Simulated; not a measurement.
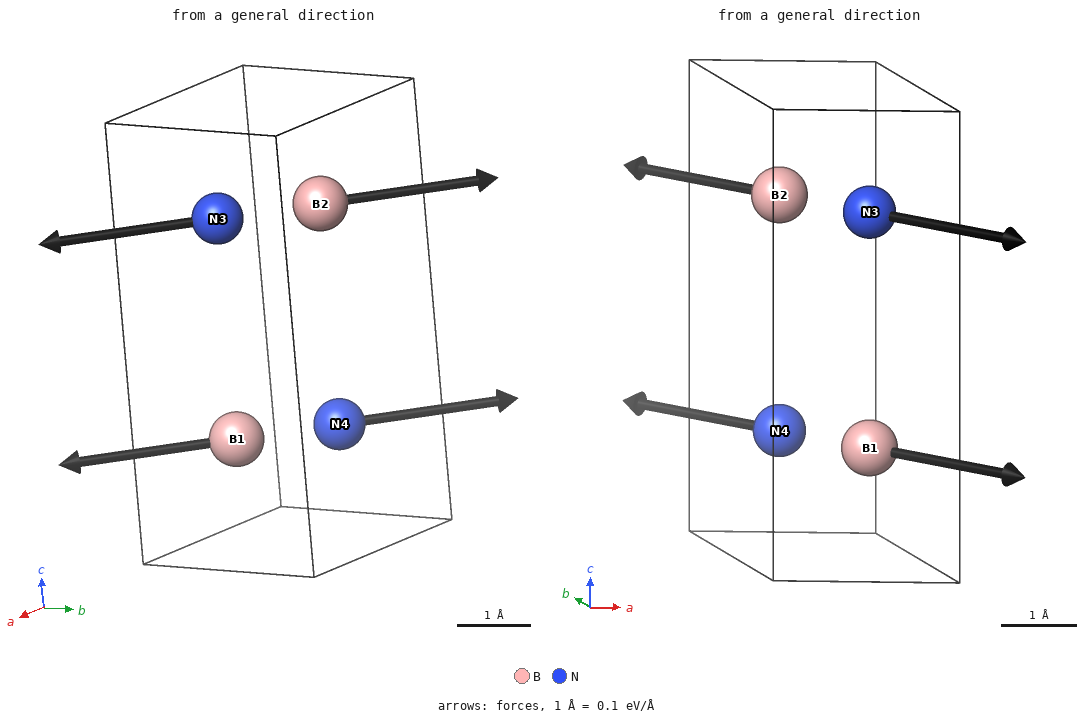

Drawn in the spheres-only manner and seen from two general directions. The cell (the run's own, in a reduced setting) is drawn as a box. The arrows are the computed forces on the atoms.

System: BN. The numbers come from DFT PBE+D3(BJ), scalar-relativistic, plane waves, PAW, using 420 eV cutoff, k-points about 0.24 Å⁻¹ apart, Gaussian smearing of 0.05 eV, no spin polarisation.

**Is this an equilibrium geometry?**

No. The atoms still feel forces of up to about 0.22 eV/Å, far above a usual threshold of 0.01 to 0.03 eV/Å.

**Give the mean magnitude of the force by element.**

Mean magnitudes: about B 0.21 eV/Å, N 0.22 eV/Å.

It goes back to a structure as deposited in the Crystallography Open Database. The cell was then strained or its atoms displaced on purpose. It was run through an electronic-structure code as a DFT input.

The PBE+D3(BJ) single point behind this (4 atoms in its input) took 5.3 s (wall time) on one thread of Intel Xeon at 2.7 GHz, with a peak memory of 0.35 GiB. The host was shared with other jobs. The program was a development build.
